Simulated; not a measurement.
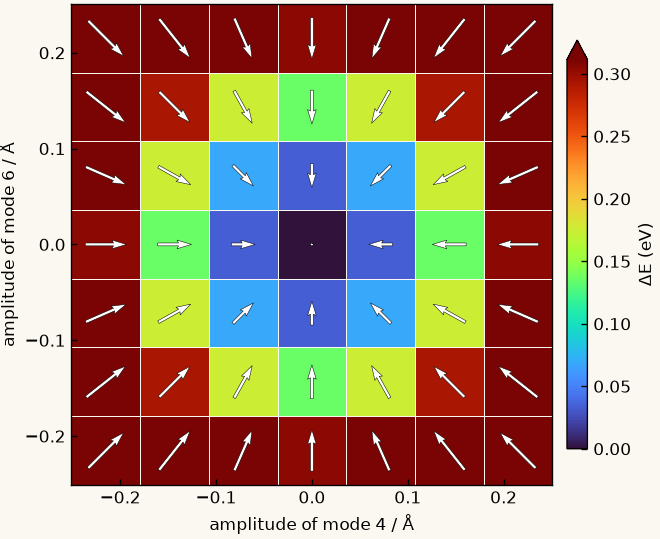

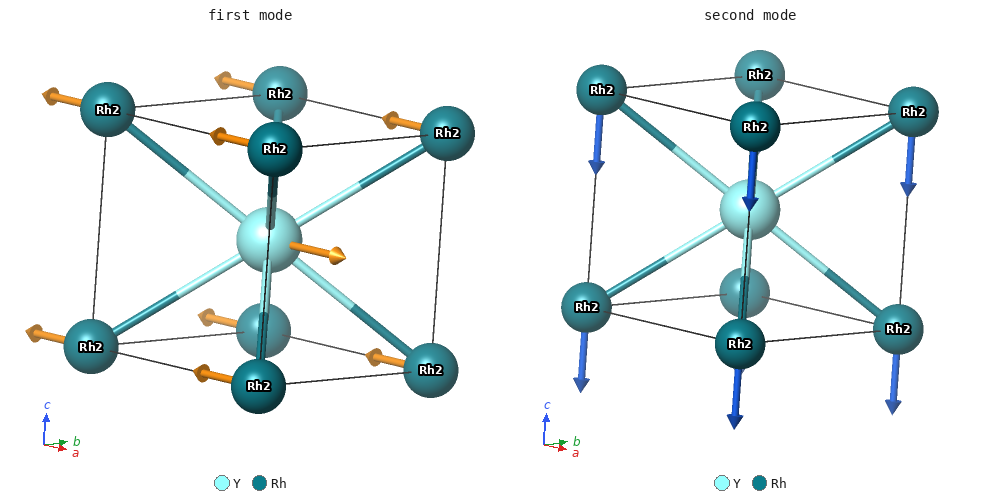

Energy landscape of YRh (Pm-3m, No. 221; 2 atoms in the cell). The energy is mapped over two normal modes frozen in (zone-centre modes of the 2-atom cell of this scan). The first coordinate is: amplitude of mode 4 (146 cm⁻¹), largest displacement; the second: amplitude of mode 6 (146 cm⁻¹), largest displacement. Nothing is relaxed (the cell and all other modes fixed). Grid: 7 × 7 points; 10 points were computed and 39 follow by symmetry. Points are written as (first, second). Energies are in eV per cell, from the lowest grid point. All numbers below come from DFT PBEsol, scalar-relativistic, plane waves, PAW. Settings: cutoff 420 eV, k-mesh 14×14×14, gaussian smearing 0.15 eV, no spin polarisation.

Drawn: one coloured cell a grid point, arrows along the force (downhill), their lengths compressed, one colour for all values above the top of the scale. The second picture is the structure at the lowest point

Question: Where are the wells?

Answer: The lowest grid point is at (0.000 Å, 0.000 Å). No other kind of well shows on this grid. The highest grid point, (−0.215 Å, −0.215 Å), lies 0.715 eV above the lowest.

The input of one point:

```yaml
crystal:
  lattice:
    - [3.3833961201, 0.0, 0.0]
    - [0.0, 3.3833961201, 0.0]
    - [0.0, 0.0, 3.3833961201]
  atoms:
    - { symbol: "Y", position: [0.5, 0.5, 0.5] }
    - { symbol: Rh, position: [0.0, 0.0, 0.0] }
basis:
  ecutwfc: 420
kpoints:
  mp_grid: { grid: [14, 14, 14] }
hamiltonian:
  xc: pbesol
scf:
  occupations: { method: gaussian, width: 0.15 }
output:
  forces: true
  stress: true
  eigenvalues: true
  write_density: true
  write_potential: true
  elf: true
  volumetric_format: npy
```

Time for the 10 points that were run: 4.8 min on 1 thread of Intel(R) Xeon(R) Platinum 8175M CPU @ 2.50GHz (Skylake/Cascade Lake), on a shared host.
